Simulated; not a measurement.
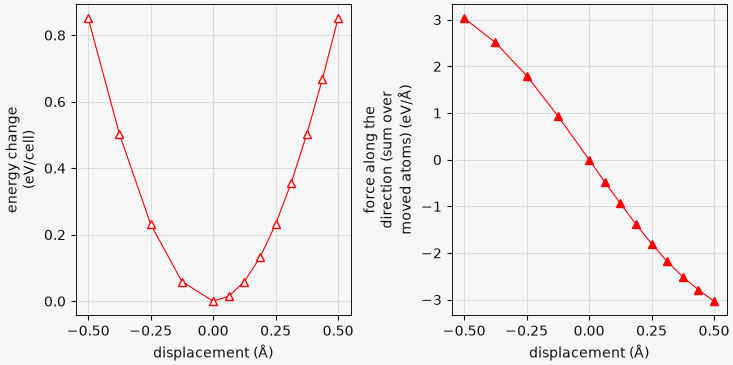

The figure shows the energy change and force along the direction (sum over moved atoms) against displacement for TePt, space group P6_3/mmc (No. 194).

Starting cell:
```xyz
4
Lattice="4.1110 0.0000 0.0000 -2.0555 3.5602 0.0000 0.0000 0.0000 5.4460" Properties=species:S:1:pos:R:3 pbc="T T T"
Te    0.0000    2.3735    1.3615
Te    2.0555    1.1867    4.0845
Pt    0.0000    0.0000    0.0000
Pt    0.0000    0.0000    2.7230
```

Method: all atoms of one element of a crystal moved along a line, all else fixed, by plane-wave density functional theory with PAW datasets, free energies less that of the undisturbed cell; scalar-relativistic. Level: r2SCAN, no spin polarisation.

wave cutoff 500 eV; k mesh 12×12×10; occupations Gaussian; smearing width 0.15 eV; k shift (0, 0, 0) (mesh steps); start as given; moved element Pt; direction (0, 0, 1) (Cartesian unit vector).

The points at displacement −0.375, −0.125, 0.25 and 0.5 follow from computed ones by symmetry.

Q: Does the undistorted structure sit at the bottom of the curve?

A: Yes: the energy rises on both sides of the starting structure, which is therefore a minimum along this path.

Q: What does the force along the direction (sum over moved atoms) do across the range?

A: It falls from 3.03 eV/Å at displacement −0.5000 Å to −3.03 eV/Å at 0.5000 Å, and changes sign near 0.00 Å.

Limits of the calculation: reference crystal is not relaxed.

Time and hardware: 9 of the runs behind this (r2SCAN single point; inputs of 4 atoms) needed 45 s to 1.8 min of wall time each (median 74 s), on one thread of Arm Neoverse V1. Launch command: `dft run input.yaml --threads 1 --pin off --max-ram 2560MiB --backend cpu --events-out ev --progress --plain --runs-dir out`. The hosts were shared, so the times are rough. The program was a development build.
